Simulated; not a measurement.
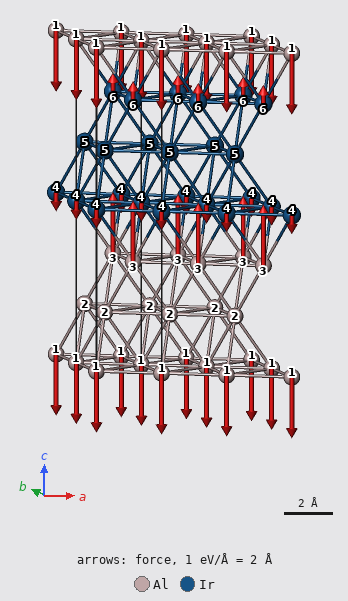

Starting geometry of solid AlIr (set up in P-3m1) with the computed forces as red arrows. Style: ball-and-stick. Shown: the cell of the calculation, repeated 3 × 2 × 1 with one cell outlined, slightly off an axis.

Case: superlattice of 3 and 3 planes along [1 1 1].

Theory: DFT PBE, scalar-relativistic, plane waves, PAW.

Input
```yaml
crystal:
  lattice:
    - [2.7973589319, 0.0, 0.0]
    - [-1.3986794659, 2.4225838985, 0.0]
    - [0.0, 0.0, 13.704204021]
  atoms:
    - { symbol: Al, position: [0.0, 0.0, 0.0] }
    - { symbol: Al, position: [0.3333333333, 0.6666666667, 0.1666666667] }
    - { symbol: Al, position: [0.6666666667, 0.3333333333, 0.3333333333] }
    - { symbol: Ir, position: [0.0, 0.0, 0.5] }
    - { symbol: Ir, position: [0.3333333333, 0.6666666667, 0.6666666667] }
    - { symbol: Ir, position: [0.6666666667, 0.3333333333, 0.8333333333] }
basis:
  ecutwfc: 420
kpoints:
  mp_grid: { grid: [12, 12, 4] }
hamiltonian:
  xc: pbe
scf:
  occupations: { method: gaussian, width: 0.1 }
output:
  forces: true
  stress: true
  eigenvalues: true
  populations: true
  write_density: true
  write_potential: true
  elf: true
  volumetric_format: npy
relax:
  adjacent_minimum: "off"
  f_tol: 0.01
  max_steps: 45
  cell: { stress_tol: 0.05 }
```

Launched with:
```bash
dft run input.yaml --threads 2 --pin off --max-ram 5120MiB --backend cpu --events-out ev --progress --plain --runs-dir out
```

What follows when this structure is relaxed?

Answer. It isn't relaxed: the largest force vector, on Al atoms, is 1.30 eV/Å. The atoms end up moving mostly along the starting forces (cosine between the two patterns 0.94). The largest moves relative to the cell, 0.097 Å, are those of Al1 and Al3. Al1 goes along −c. Largest moves by element: Al 0.097 Å, Ir 0.073 Å. The volume changes by −4.1 %, with a = b 2.797 → 2.818 Å (+0.7 %), c 13.704 → 12.948 Å (−5.5 %). Near-neighbour distances that change, for instance: Al1–Ir6 2.797 → 2.569 Å, Ir4–Ir5 2.797 → 2.761 Å, Ir4–Ir4 2.797 → 2.818 Å, Al1–Al1 2.797 → 2.818 Å. The space group stays P-3m1 (No. 164). Over 6 accepted moves (8 points after the start) the energy falls by 76.3 meV per atom. The largest force component goes from 1.3 to under 0.0001 eV/Å. The pressure goes from −8.62 to 0.00 GPa. The SCF was repeated twice at an unchanged geometry on a basis and grid sized afresh for the cell, which shifted the energy by 0.2 meV per atom at most. Cost: 62 s on 2 threads of Arm Neoverse V1, on a shared host, peak memory 0.49 GiB.
